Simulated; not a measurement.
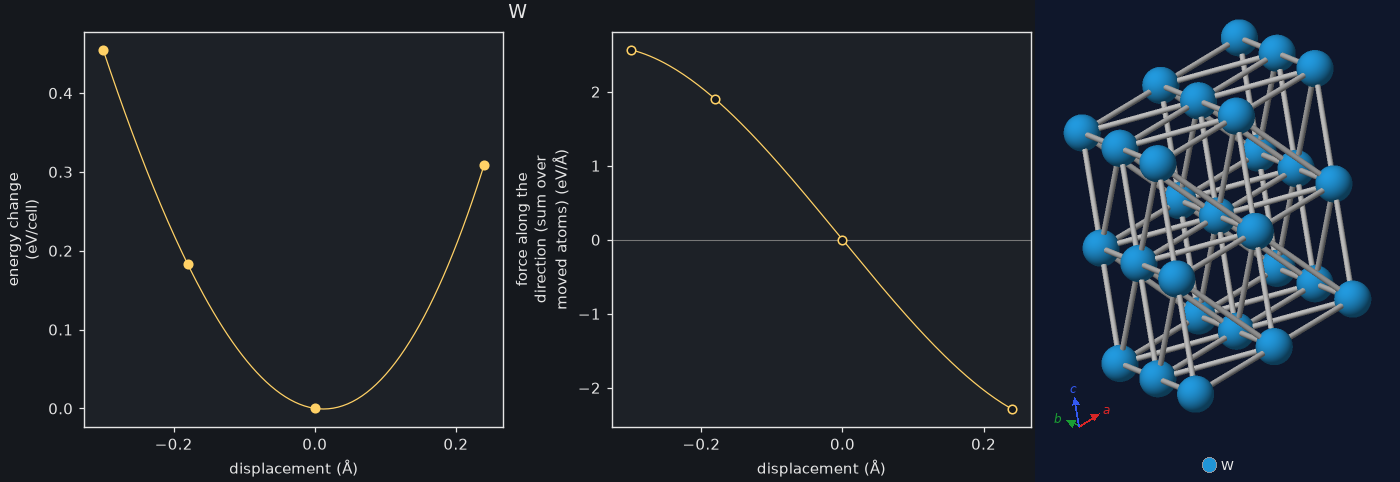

The plot gives the computed energy change and force along the direction (sum over moved atoms) against displacement for W, space group Fm-3m (No. 225). The cell is drawn beside the plot.

The given structure:
```xyz
8
Lattice="-3.9980 3.9980 0.0000 -3.9980 0.0000 3.9980 0.0000 3.9980 3.9980" Properties=species:S:1:pos:R:3 pbc="T T T"
W     0.0000    0.0000    0.0000
W    -1.9990    1.9990    0.0000
W    -1.9990    0.0000    1.9990
W     0.0000    1.9990    1.9990
W    -3.9980    1.9990    1.9990
W    -1.9990    3.9980    1.9990
W    -1.9990    1.9990    3.9980
W    -3.9980    3.9980    3.9980
```

Computed with an electronic-structure code: one atom of a crystal moved along a line, all else fixed, by plane-wave density functional theory with PAW datasets, free energies less that of the undisturbed cell; scalar-relativistic. Level: PBEsol, no spin polarisation.

| setting | value |
| --- | --- |
| wave cutoff | 420 eV |
| k mesh | 14×14×14 |
| occupations | Gaussian |
| smearing width | 0.15 eV |
| k shift | (0, 0, 0) (mesh steps) |
| start | relaxed |
| moved atom | 1 |
| direction | (0.7071, −0.7071, 0) (Cartesian unit vector) |

Does the undistorted structure sit at the bottom of the curve?

Answer. Yes: the energy rises on both sides of the starting structure, which is therefore a minimum along this path.

What does the force along the direction (sum over moved atoms) do across the range?

Answer. It falls from 2.57 eV/Å at displacement −0.30 Å to −2.29 eV/Å at 0.24 Å, and changes sign near 0.00 Å.

Cost: 4 of the runs behind this (PBEsol single point; inputs of 8 atoms) needed 26 s to 3.6 min of wall time each, on one thread of Intel Xeon Platinum 8488C (Sapphire Rapids). Launch command: `dft run input.yaml --threads 1 --pin off --max-ram 2560MiB --backend cpu --events-out ev --progress --plain --runs-dir out`. The hosts were shared, so the times are rough. The program was a development build.
